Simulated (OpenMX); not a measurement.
# PbS: 7 runs along one coordinate

System: PbS (Fm-3m, 2 atoms in the cell).
Method: Kohn-Sham DFT of a periodic cell, PBE, OpenMX 2013 PBE set, no spin polarisation (OpenMX 3.8.5).

The 7 runs differ only in the geometry, by an even scaling of the cell at fixed fractional positions. The structure derives from an entry of the Crystallography Open Database.

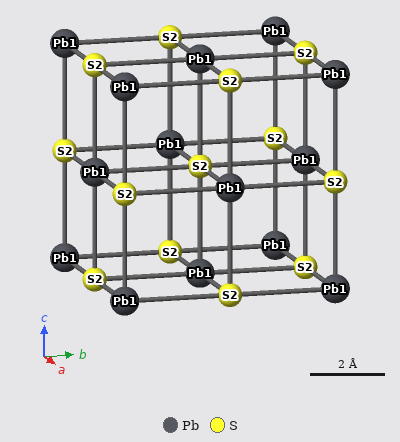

Figure 1. The structure of run 4 (ball-and-stick view of the cell 4 times as large as that of the calculation, set on its symmetry axes, seen slightly off an axis; atoms are numbered from 1 in the order of the input).

### Input of run 4
```
System.CurrrentDirectory             ./
System.Name                          PbS
DATA.PATH                            ./DFT_DATA13
level.of.stdout                      1
level.of.fileout                     0
Species.Number                       2
<Definition.of.Atomic.Species
  Pb  Pb8.0-s3p2d2f1         Pb_PBE13
  S   S7.0-s2p2d1f1          S_PBE13
Definition.of.Atomic.Species>

Atoms.Number                         2
Atoms.SpeciesAndCoordinates.Unit     FRAC
<Atoms.SpeciesAndCoordinates
    1  Pb    0.0000000000    0.0000000000    0.0000000000   7.000  7.000
    2  S     0.5000000000    0.5000000000    0.5000000000   3.000  3.000
Atoms.SpeciesAndCoordinates>

Atoms.UnitVectors.Unit               Ang
<Atoms.UnitVectors
     0.0000000000    2.9657500000    2.9657500000
     2.9657500000    0.0000000000    2.9657500000
     2.9657500000    2.9657500000    0.0000000000
Atoms.UnitVectors>

scf.XcType                           GGA-PBE
scf.SpinPolarization                 off
scf.ElectronicTemperature            580.226
scf.energycutoff                     500.0
scf.maxIter                          100
scf.EigenvalueSolver                 band
scf.Kgrid                            9 9 9
scf.Mixing.Type                      rmm-diisk
scf.Init.Mixing.Weight               0.05
scf.Min.Mixing.Weight                0.001
scf.Max.Mixing.Weight                0.3
scf.Mixing.History                   25
scf.Mixing.StartPulay                8
scf.criterion                        1.0e-8
scf.stress.tensor                    on
MD.Type                              nomd
```

Command:
```bash
openmx PbS.dat -nt 1 > PbS.std
```

Lattice vectors (Å) and fractional positions of run 4:
```
   0.000000    2.965750    2.965750
   2.965750    0.000000    2.965750
   2.965750    2.965750    0.000000
Pb  0.000000  0.000000  0.000000
S   0.500000  0.500000  0.500000
```

Run 6 has the same physical settings and fractional positions; its lattice vectors (Å) are:
```
   0.000000    3.004778    3.004778
   3.004778    0.000000    3.004778
   3.004778    3.004778    0.000000
```

### Results, with one run withheld

```csv
run,volume per atom (Å³),"free energy per atom, from the lowest run given (meV)",gap on the mesh (eV)
1,24.521,59.32,0.69
2,25.042,38.12,0.72
3,25.564,22.00,0.75
4,26.086,10.57,0.78
5,26.607,3.40,0.82
6,27.129,?,?
7,27.651,0.00,0.89
```

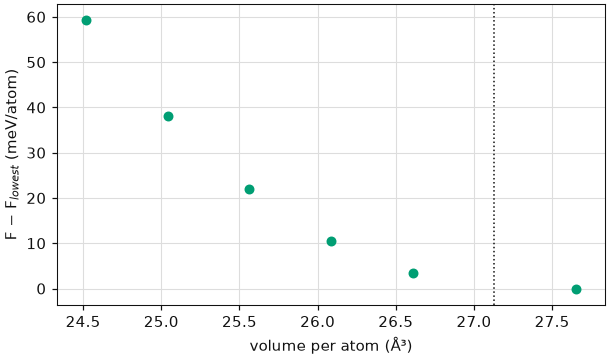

Figure 2. Free energy per atom of the runs given; the dotted line marks run 6.

What should run 6 give?

A cubic polynomial in V^(−2/3) (the Birch–Murnaghan form), fitted to the 6 runs given, misses them by at most 0.02 meV per atom. With x = V^(−2/3) − 0.11430 Å⁻², it reads F = 14.608 + 7129 x + 8.5009e+05 x² + 1.1025e+06 x³ (meV per atom). At run 6 it gives −0.03 meV per atom, and the run itself gives −0.03. The fit has its minimum at 27.383 Å³ per atom, where V d²F/dV² gives 52.7 GPa: the bulk modulus at this level, since symmetry fixes the shape and the positions. The gap on the mesh goes, without turning, from 0.69 eV in run 1 to 0.89 eV in run 7; run 6 has 0.85 eV. These are gaps of this functional on this mesh, which can miss the band edges; they aren't the measured gap.

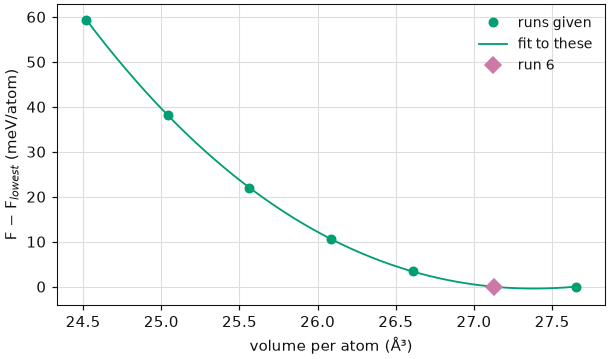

Figure 3. The fit and the withheld run.

### Some lines of the output (run 6)
```
[...]
  Cell_Volume =    366.153727361171 (Bohr^3)
        Total energy (Hartree) at MD = 1
   kloop=0
   kloop=1
   kloop=364
```

Notes: Points of doubt noted for this run: few d functions beyond semicore. Spin–orbit coupling is left out, which matters for Pb. With a small basis of atomic orbitals these values can differ much from converged plane-wave results.

Cost: 7 timed runs behind this (PBE single point; inputs of 2 atoms) needed 3.3 to 4.7 min of wall time each (median 3.7 min), on one thread of Intel Xeon 6975P-C (Granite Rapids). The hosts were shared with other jobs.
